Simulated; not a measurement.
System: SnO, space group P4/nmm (No. 129).

Input of the run:
```
crystal:
  lattice:
    - [3.81369522, 0.0, 0.0]
    - [0.0, 3.81369522, 0.0]
    - [0.0, 0.0, 4.8869133]
  atoms:
    - { symbol: Sn, position: [0.5, 0.0, 0.76462614] }
    - { symbol: Sn, position: [0.0, 0.5, 0.23537386] }
    - { symbol: O, position: [0.0, 0.0, 0.0] }
    - { symbol: O, position: [0.5, 0.5, 0.0] }
hamiltonian:
  xc: lda
  pseudopotentials: { kind: paw }
kpoints:
  mp_grid: { grid: [7, 7, 6] }
scf:
  occupations: { method: fixed }
output:
  eigenvalues: true
dielectric:
  method: response
```

Run as:
```bash
dft run input.yaml --threads 2 --pin off --max-ram 5632MiB --backend cpu --events-out ev --progress --plain --runs-dir out
```

How it was computed, with an electronic-structure code: Born effective charges by linear response at the zone centre, in units of the proton charge, Cartesian axes of the given cell; plane-wave DFT, no spin polarisation. Level: LDA.

- k mesh: 7×7×6
- occupations: fixed
- potentials: built-in PAW
- wave cutoff: 420 eV
- density cutoff: 1680 eV
- program settings: xc grid level 2, xc grid task field_response

Predict the mean Born effective charge of each atom. The cases: Sn 1; Sn 2; O 1; O 2.

All are equal in size, 3.01 e, and the charges add up to 0.00 e. Sn 1, Sn 2, O 1 and O 2 are equally anisotropic; for Sn 1: its diagonal components run from 2.87 to 3.08 e.

```
atom  mean Born effective charge (e)  Born charge xx (e)  Born charge zz (e)
Sn 1                           3.011               3.084               2.865
Sn 2                           3.011               3.084               2.865
 O 1                          -3.011              -3.084              -2.865
 O 2                          -3.011              -3.084              -2.865
```

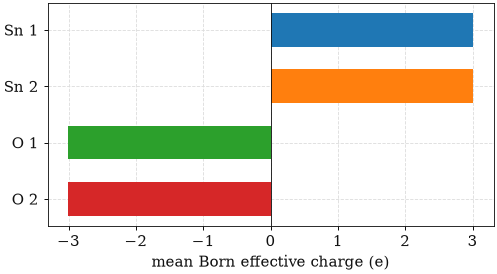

Limits of the calculation: spin-orbit coupling left out, heavy elements.
